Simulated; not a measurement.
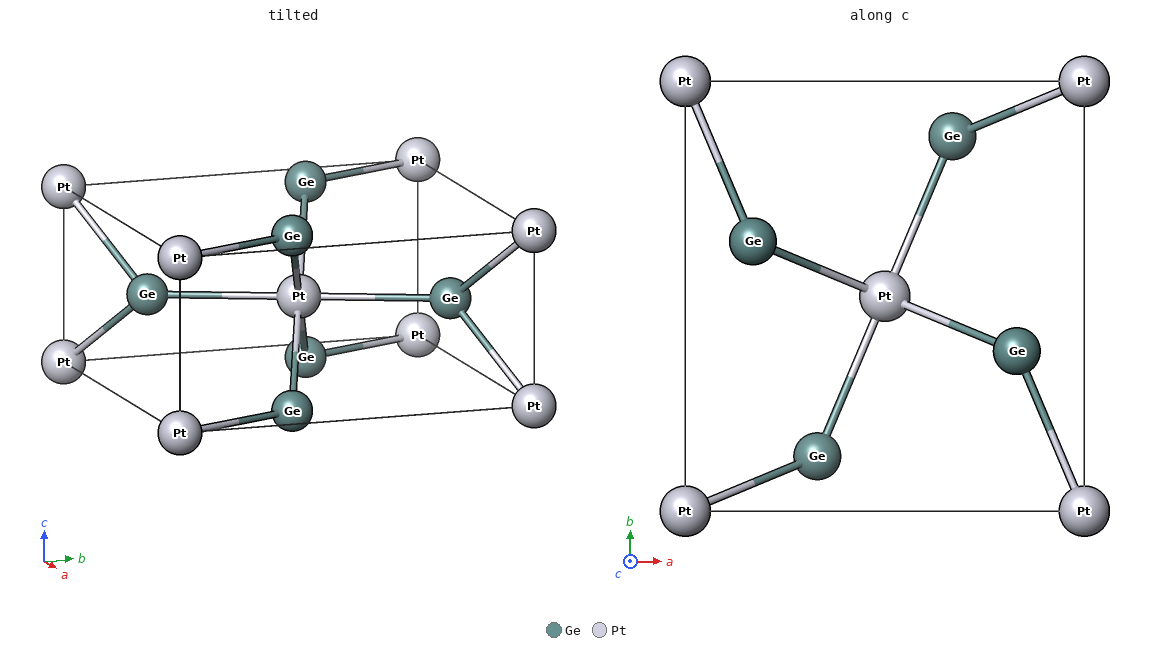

Ball-and-stick model, viewed slightly off an axis and along the c axis. The parallelepiped is the conventional unit cell. Cell: a = 5.82 Å, b = 6.27 Å, c = 3.00 Å, α = 90.00°, β = 90.00°, γ = 90.00°.

The structure was taken from a structure as deposited in the Crystallography Open Database. Earlier steps of the study may have refined or changed the cell and positions. It was run through an electronic-structure code as a DFT input.

Q: In words:

A: The compound is Ge2Pt. Space group Pnnm (No. 58), lattice primitive orthorhombic. The cell comprises 2 formula units: 4 Ge, 2 Pt. The Ge atoms are each bonded to three Pt and one Ge (about 2.6 Å to Pt, 2.5 Å to Ge). Around each Pt lie six Ge in a distorted octahedral arrangement at about 2.5 Å. The bonds build a three-dimensional framework.

Setup: unnamed code, DFT PBEsol, scalar-relativistic, plane waves, PAW; wavefunction cutoff 420 eV, k-points on a 6×6×12 grid, Gaussian smearing of 0.1 eV, no spin polarisation.

Q: Is the electronic structure metallic or gapped?

A: A metal: bands cross the Fermi level.

Q: Predict the Bader charges.

A: Ge +0.39 e; Pt -0.78 e.

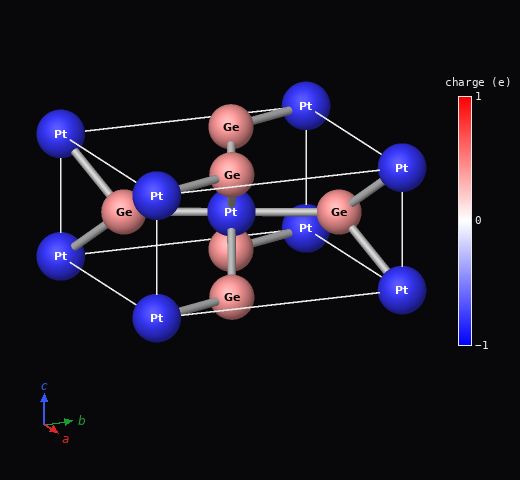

The atoms coloured by those charges. The run's cell of 6 atoms is drawn.

Q: Can this geometry be taken as optimised?

A: No. The largest force is 0.09 eV/Å, on Ge. The pressure is -5.3 GPa, so the cell would contract.

The PBEsol single point behind this (6 atoms in its input) took 94 s (wall time) on one thread of AMD EPYC 9R45 (Zen 5), with a peak memory of 1.2 GiB. Command: `dft run input.yaml --threads 1 --pin off --max-ram 2560MiB --backend cpu --events-out ev --progress --plain --runs-dir out`. The host was shared, so the time is rough. The program was a development build.
